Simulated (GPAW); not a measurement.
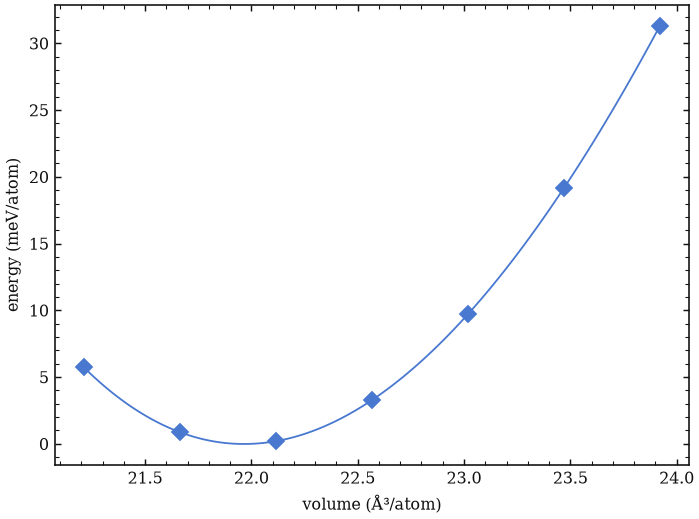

The picture above shows the energy against volume for GeSe, space group Pnma (No. 62).

The given structure:
```
Se Ge
1.0
    10.79000    0.00000    0.00000
     0.00000    3.82000    0.00000
     0.00000    0.00000    4.38000
Se Ge
4 4
Direct
  0.14800 0.25000 0.50300
  0.64800 0.25000 0.99700
  0.35200 0.75000 0.00300
  0.85200 0.75000 0.49700
  0.87900 0.25000 0.10600
  0.37900 0.25000 0.39400
  0.62100 0.75000 0.60600
  0.12100 0.75000 0.89400
```

How it was computed, with GPAW 26.7.0: PAW DFT in plane waves, on a grid or in atomic orbitals, no spin polarisation; energies at scaled volumes of the given cell, shape and fractions fixed, counted from the fit's minimum, third-order Birch-Murnaghan fit. Level: LDA.

k mesh 2×4×4; occupations Fermi–Dirac; smearing width 0.05 eV; potentials PAW data sets made by gpaw setup for the functional; wave cutoff 600 eV; program settings basis pw.

From this curve and the settings, what does the calculation give for the pressure at the same points?

The pressure falls from 2.49 GPa at volume 21.21 Å³/atom to −4.78 GPa at 23.92 Å³/atom, and changes sign near 21.96 Å³/atom.

| volume (Å³/atom) | pressure (GPa) |
| --- | --- |
| 21.21 | 2.49 |
| 21.66 | 0.93 |
| 22.12 | −0.47 |
| 22.57 | −1.73 |
| 23.02 | −2.86 |
| 23.47 | −3.87 |
| 23.92 | −4.78 |

Caveats: coarse k mesh; the atomic fractions, and in a volume scan the shape, are frozen while scaling, which makes layered, chain and framework solids too stiff.

Cost: the LDA equation of state behind this (8 atoms in its input) took 4.4 min on one thread of AMD EPYC 9R45 (Zen 5). The host was shared with other jobs, which can slow a run.
